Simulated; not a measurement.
```yaml
crystal:
  lattice:
    - [4.52612, 2.61316, 0.03572]
    - [1.49137, -2.58313, 0.00000]
    - [-1.53784, -0.88787, -4.99244]
  atoms:
    - { symbol: Li, position: [0.00000, 0.00000, 0.00000] }
    - { symbol: V, position: [0.50000, 0.00000, 0.50000] }
    - { symbol: O, position: [0.76213, 0.00000, 0.27497] }
    - { symbol: O, position: [0.23787, 0.00000, 0.72503] }
    - { symbol: Li, position: [0.50000, 0.50000, 0.00000] }
    - { symbol: V, position: [0.00000, 0.50000, 0.50000] }
    - { symbol: O, position: [0.26213, 0.50000, 0.27497] }
    - { symbol: O, position: [0.73787, 0.50000, 0.72503] }
```

Space group C2/m; started from the LiVO2 prototype; changed on purpose from its base cell (volume × 1.040); computed pressure about −4 GPa in this cell; Hubbard U of 3.25 eV on V d only; spin-polarised.

Method: DFT PBE+U, scalar-relativistic, plane waves, PAW.

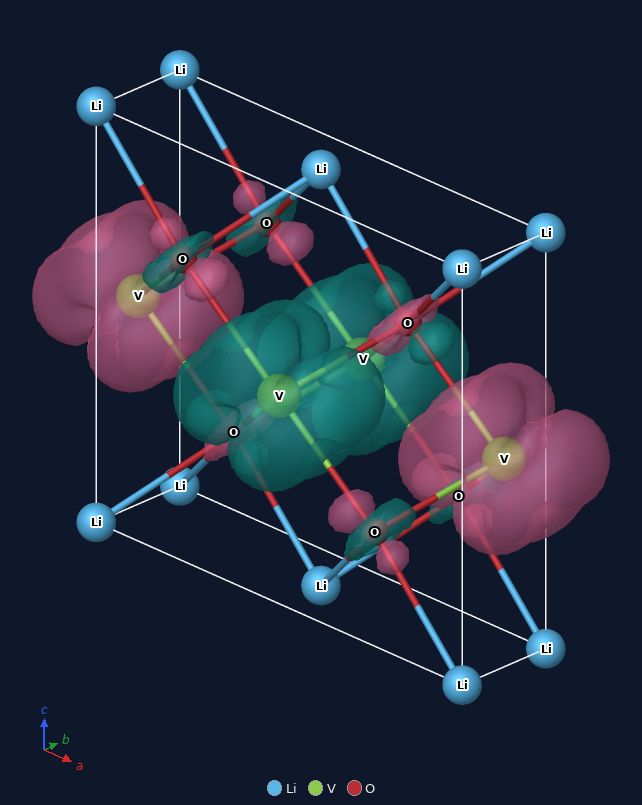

LiVO₂. Isosurfaces of the spin density (up minus down) at +0.04 (teal) and −0.04 e/Å³ (pink), seen slightly off an axis. Sticks mark near contacts.

The density is the valence pseudo-density of a PAW calculation; it isn't the true density close to the nuclei.

### Describe the spin distribution.

The largest spin moments sit on V: +1.5 μB and −1.5 μB in one cell of 8 atoms: antiferromagnetic in this solution, which needn't be the ground state, with some nearest magnetic neighbours parallel and some opposed. The cell of the calculation (8 atoms) carries 0.0 μB of net spin moment.

Time and hardware: the PBE+U fixed-volume relaxation behind this (8 atoms in its input) took 2 min on 4 threads of Arm Neoverse V2, with a peak memory of 1.2 GiB. Launch command: `dft run input.yaml --threads 4 --pin off --max-ram 7168MiB --backend cpu --events-out ev --progress --plain --runs-dir out`. The host was shared, and the program was a development build.
